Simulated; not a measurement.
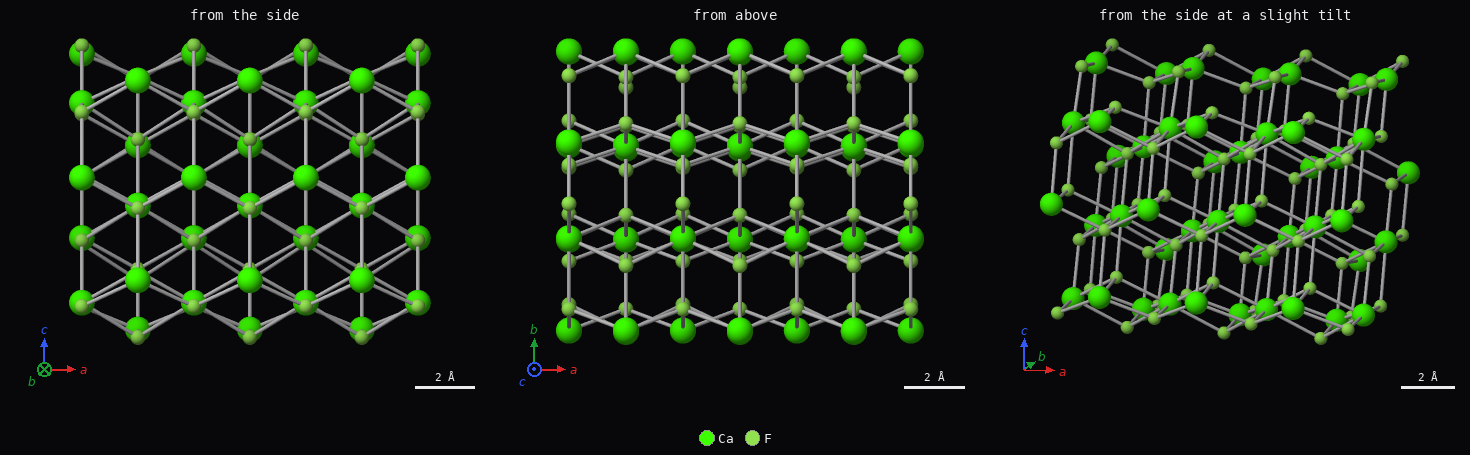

A ball-and-stick picture of a periodic slab, seen from the side, from above and from the side at a slight tilt. The surface normal points up in side views; the vacuum is left out. 3×1 cells are drawn in the plane, with atoms at the edges repeated.

The cell holds 10 Ca, 20 F. The slab was cut from bulk CaF2 (Fm-3m).

What do the upper and lower surfaces expose?

Answer. The top face ends in Ca and F, the bottom face in Ca and F. The two faces are alike.

How far apart are the outermost atoms along the normal?

Answer. About 10 Å from the lowest to the highest atom.

What is the order of the atomic planes, starting from the top?

Answer. Ten planes: CaF2 / CaF2 / CaF2 / CaF2 / CaF2 / CaF2 / CaF2 / CaF2 / CaF2 / CaF2.

Which (hkl) is this?

Answer. (2 1 1).

Electronic-structure method: unnamed code, DFT PBEsol, scalar-relativistic, plane waves, PAW. Parameters: an energy cutoff of 420 eV, a 7×3×1 mesh of k-points, Gaussian smearing of 0.05 eV, no spin polarisation.

At what depth below vacuum (top side) do the band edges lie?

Answer. The valence edge lies 7.32 eV below it (ionisation potential) and the conduction edge 1.51 eV (electron affinity). These are Kohn-Sham band edges, only estimates of the true removal and addition energies, and on cut faces they can belong to dangling-bond states in place of the bulk bands.

The model was built from a structure based on an entry of the Crystallography Open Database, from which, or from its relaxed cell, a slab was cut. The atoms were relaxed in a fixed cell with the program, DFT PBEsol, scalar-relativistic, plane waves, PAW.

Time and hardware: the PBEsol relaxation behind this (30 atoms in its input) took 99 s of wall time on 4 threads of AMD EPYC 9R45 (Zen 5), with a peak memory of 2.9 GiB. Command: `dft run input.yaml --threads 4 --pin off --max-ram 10240MiB --backend cpu --events-out ev --progress --plain --runs-dir out`. The host was shared with other jobs. The program was a development build.
